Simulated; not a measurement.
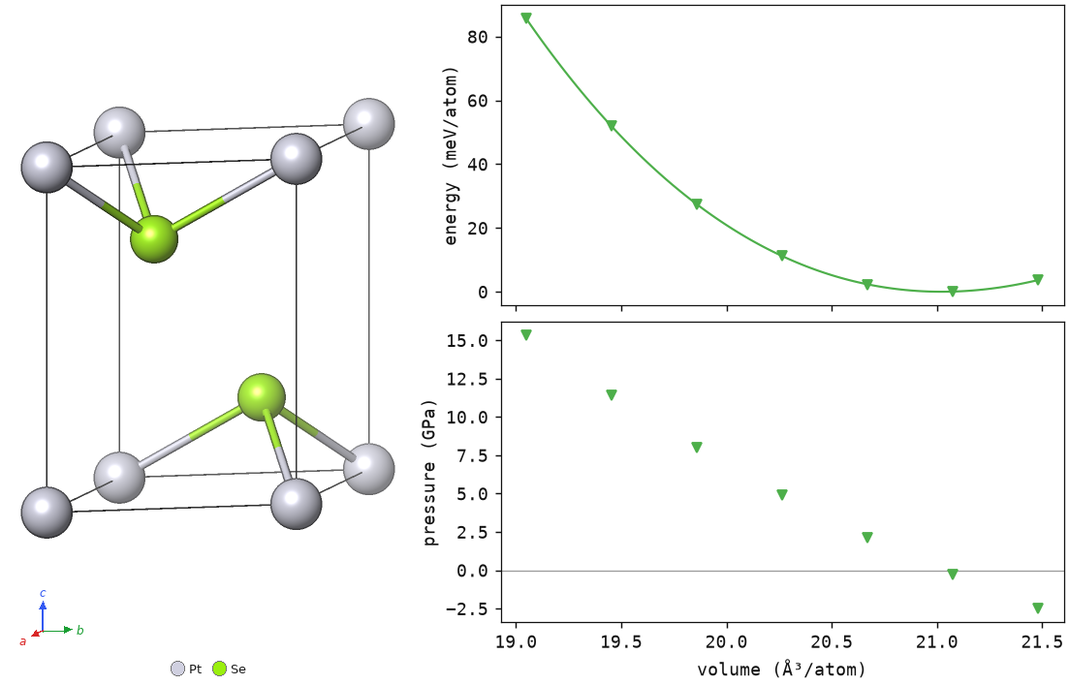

Computed with an electronic-structure code: plane-wave DFT, no spin polarisation; energies at scaled volumes of the given cell, shape and fractions fixed, counted from the fit's minimum, third-order Birch-Murnaghan fit. Level: r2SCAN.

| setting | value |
| --- | --- |
| k mesh | 8×8×5 |
| occupations | Fermi–Dirac |
| smearing width | 0.05 eV |
| potentials | built-in PAW |
| wave cutoff | 500 eV |
| density cutoff | 2000 eV |

Cell as given: a = 3.724 Å, b = 3.724 Å, c = 5.062 Å, α = 90.00°, β = 90.00°, γ = 120.00°; 3 atoms.

**Figure.** Energy and pressure against volume for PtSe₂, space group P-3m1 (No. 164). The conventional cell is drawn beside the plot.

A third-order Birch–Murnaghan fit gives V0 = 21.02 Å³/atom, B0 = 122 GPa and B′ = 4.8. The energy is 85.59 meV/atom at volume 19.05 Å³/atom and 3.67 meV/atom at 21.48 Å³/atom; the lowest computed point is at volume 21.08 Å³/atom (0.06 meV/atom), in a single well. The pressure falls from 15.30 GPa at volume 19.05 Å³/atom to −2.51 GPa at 21.48 Å³/atom, and changes sign near 21.02 Å³/atom.

Caveats: spin-orbit coupling left out, heavy elements; the atomic fractions, and in a volume scan the shape, are frozen while scaling, which makes layered, chain and framework solids too stiff.

Timing: the r2SCAN equation of state behind this (3 atoms in its input) took 21 s of wall time on 2 threads of Intel Xeon 6975P-C (Granite Rapids). The host was shared, and the program was a development build.
